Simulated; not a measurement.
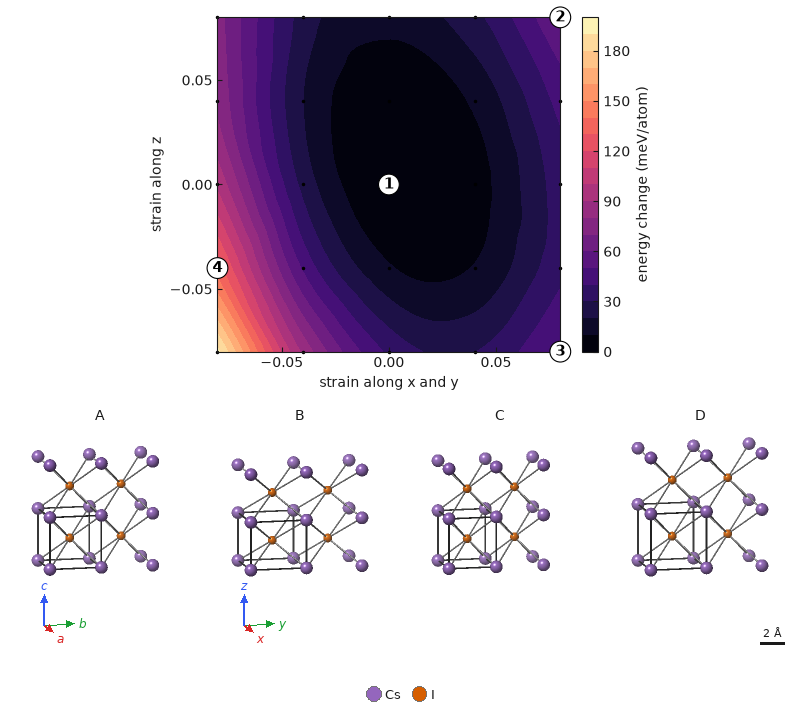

Energy scan for a crystal of CsI (Pm-3m), in which the cell is strained equally along x and y and separately along z, with the atoms kept at their fractional coordinates. x, y and z are the Cartesian axes of the input. The map is interpolated between the computed points (dots). The frames are shuffled; each belongs to one numbered point. A ball-and-stick model of the cell of the calculation, repeated 1 × 2 × 2 with one cell outlined, seen slightly off an axis.

All numbers below come from DFT r2SCAN, scalar-relativistic, plane waves, PAW. Settings: plane-wave cutoff 500 eV; k-point mesh 6 × 6 × 6; occupations gaussian; smearing width 0.05 eV; no spin polarisation. Energies (free energies at the smearing named) are counted from the cell as listed in its source, which wasn't relaxed.

Q: Which frame belongs to which numbered point?

A: Point 1 is frame A, at (0.000, 0.000) and 0.0 meV/atom; 2 is frame D, at (0.080, 0.080) and 59.8 meV/atom; 3 is frame B, at (0.080, −0.080) and 52.2 meV/atom; 4 is frame C, at (−0.080, −0.040) and 135.0 meV/atom. In pairs of (strain along x and y; strain along z): the lowest computed point lies at (0.000, 0.000) (0.0 meV/atom), the highest at (−0.080, −0.080) (193.0 meV/atom). The valley is tilted: raising the in-plane strain is made harder by raising the strain along z (cross term 0.35 of the geometric mean of the two curvatures). Over the ranges scanned the energy rises more along the first axis, the in-plane strain. The pressure runs from −1.5 GPa at (0.080, 0.080) to 6.9 GPa at (−0.080, −0.080).

Cost: 25 of the runs behind this (r2SCAN single point; inputs of 2 atoms) needed 4.7 to 12 s of wall time each (median 10 s), on one thread of Arm Neoverse V1. Launch command: `dft run input.yaml --threads 1 --pin off --max-ram 2560MiB --backend cpu --events-out ev --progress --plain --runs-dir out`. The hosts were shared, and the program was a development build.
